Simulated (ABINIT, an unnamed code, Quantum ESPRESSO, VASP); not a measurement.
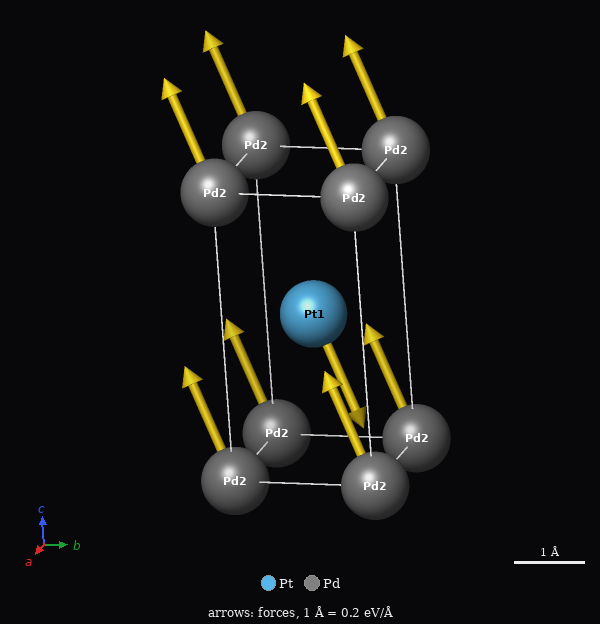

PdPt (2 atoms) with its atoms moved off their places at random, by some hundredths of an ångström. The arrows are the forces from the unnamed code (unnamed-code PAW soft_1). The parent cell is a structure listed in the Materials Project. It needn't be the stable form of this composition.

```
Pt Pd
1.0
     1.38340    0.79871    4.56037
    -1.38340    0.79871    4.56037
     0.00000   -1.59741    4.56037
Pt Pd
1 1
Direct
  0.50149 0.49910 0.50495
  0.98729 0.01005 0.00339
```

The same cell was run in four programs or potential sets. Alike in all runs: functional PBE; k mesh 11 × 11 × 11 on the run's cell of 2 atoms; occupations fermi-dirac, width 0.05 eV; no spin polarisation; no spin-orbit coupling. The table gives the Cartesian components of the force on Pt1; with the net force removed, that on Pd2 is equal and opposite.

| program | Fx on Pt1 (eV/Å) | Fy on Pt1 (eV/Å) | Fz on Pt1 (eV/Å) |
| --- | --- | --- | --- |
| unnamed code (unnamed-code PAW soft_1) | -0.091 | 0.000 | -0.254 |
| VASP (PBE potentials, release 64 Pt, Pd) | -0.090 | 0.000 | -0.251 |
| Quantum ESPRESSO (SSSP 1.3 efficiency) | -0.090 | 0.000 | -0.254 |
| ABINIT (JTH PAW PBE v2.0) | ? | ? | ? |

Estimate the row of ABINIT (JTH PAW PBE v2.0).

(-0.091, 0.000, -0.255) eV/Å on Pt1. The medians of the other rows are -0.090, 0.000, -0.254 eV/Å.

How well do the programs agree?

The size of the force spans 0.266 to 0.271 eV/Å. Against the median force vectors, the rows deviate by 0.001 eV/Å rms or less as a rule and by 0.003 eV/Å at most. With one functional throughout, the spread comes from potentials, basis sets and numerical settings. Deviations count direction as well as size.

Cost of the runs:

- unnamed code: 20 s of wall time on 1 thread of an Intel Xeon at 2.3 GHz, started by `dft run input.yaml --threads 1 --pin off --max-ram 3584MiB --backend cpu --events-out ev --progress --plain --runs-dir out`.
- VASP: on 1 core of an Intel Xeon 6975P-C (Granite Rapids), started by `mpirun -np 1 vasp_std > vasp.out`.
- Quantum ESPRESSO: on 2 cores (one MPI rank each) of an Arm Neoverse V2, started by `OMP_NUM_THREADS=1 mpirun -n 2 pw.x -nk 2 -in pw.in > pw.out`.
- ABINIT: on 1 thread of an Arm Neoverse V2, started by `abinit run.abi > log 2>&1`.

Time is that of a single run on a host shared with other jobs, which can slow it. A run may also have computed things that aren't shown. The unnamed code was a development build. The version of Quantum ESPRESSO was 7.5.
